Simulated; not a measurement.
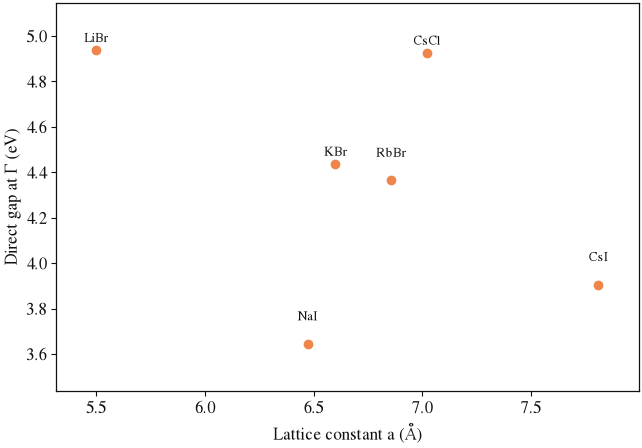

Direct gap at Γ, for six rocksalt crystals against the lattice constant, each in its database cell. All by LAPW with PBE, without spin-orbit coupling, no moments; potentials: all-electron LAPW.

Q: Does the value at Γ follow the lattice constant?

A: No: there is no clear trend (correlation −0.43). More than one element changes from compound to compound, so size isn't the only cause. The lowest value is 3.64 eV (NaI) and the highest 4.94 eV (LiBr).

```csv
compound,a (Å),k mesh,Γ (eV)
LiBr,5.501,8×8×8,4.94
NaI,6.473,7×7×7,3.64
KBr,6.600,7×7×7,4.44
RbBr,6.855,6×6×6,4.36
CsCl,7.020,6×6×6,4.93
CsI,7.810,6×6×6,3.90
```

LDA, GGA and most meta-GGA functionals understate gaps. Spin-orbit coupling is left out, which matters for Cs, I and Br. The usual form of CsCl is CsCl-type. The usual form of CsI is CsCl-type. The cells are as the databases list them, so they lie at different pressures for this functional.

Cost: 6 timed runs behind this (inputs of 2 atoms) needed 3.3 to 9.3 s of wall time each (median 6.2 s), on one thread of various Arm Neoverse and Intel Xeon processors (where recorded). Some hosts were shared, so the times are rough. The program was a development build.
